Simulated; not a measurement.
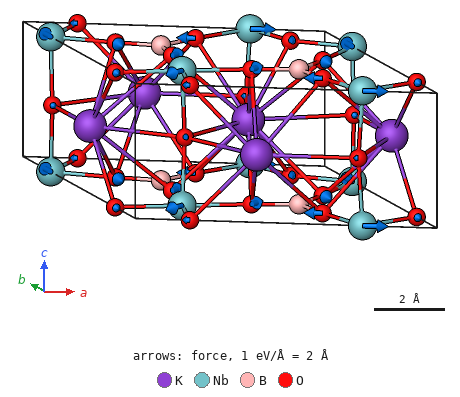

Starting geometry of solid K₃Nb₃B₂O₁₂ (set up in P-62m) with the computed forces as blue arrows. The picture is a ball-and-stick view of the cell of the calculation, seen slightly off an axis.

All numbers below come from DFT, PBE, plane-wave PAW, default files, scalar-relativistic. Settings: plane-wave cutoff 420 eV; k-point mesh 3 × 3 × 5; occupations fermi dirac; smearing width 0.02 eV; no spin polarisation; atoms relaxed in a fixed cell; force threshold 0.02 eV/Å; at most 60 steps.

> What follows when this structure is relaxed?

It isn't relaxed: the largest force vector, on Nb atoms, is 0.39 eV/Å. The final displacements follow the starting forces only in part (cosine between the two patterns 0.56). After 4 accepted moves (5 points after the start) the energy has fallen by 55.0 meV per cell of the calculation. Largest force component: 0.39 eV/Å at the start, 0.013 eV/Å at the end. 1 step only repeated the SCF at the same geometry. The largest moves, 0.079 Å, are those of O atoms. By element the largest moves are O 0.079 Å, K 0.003 Å, Nb 0.002 Å. B stays in place. The lattice vectors keep their values. Some distances before and after: K–O 3.112 → 3.173 Å, K–O 2.998 → 2.939 Å, Nb–O 2.008 → 2.018 Å. Bond angles that change, for instance: Nb–O–B 174.9° → 169.4°, O–Nb–O 93.3° → 89.0°, K–O–B 91.8° → 94.4°. The space group stays P-62m (No. 189). Cost: 76 s on 1 thread of Intel(R) Xeon(R) Platinum 8488C (Sapphire Rapids), with other jobs on the host, peak memory 0.69 GiB.
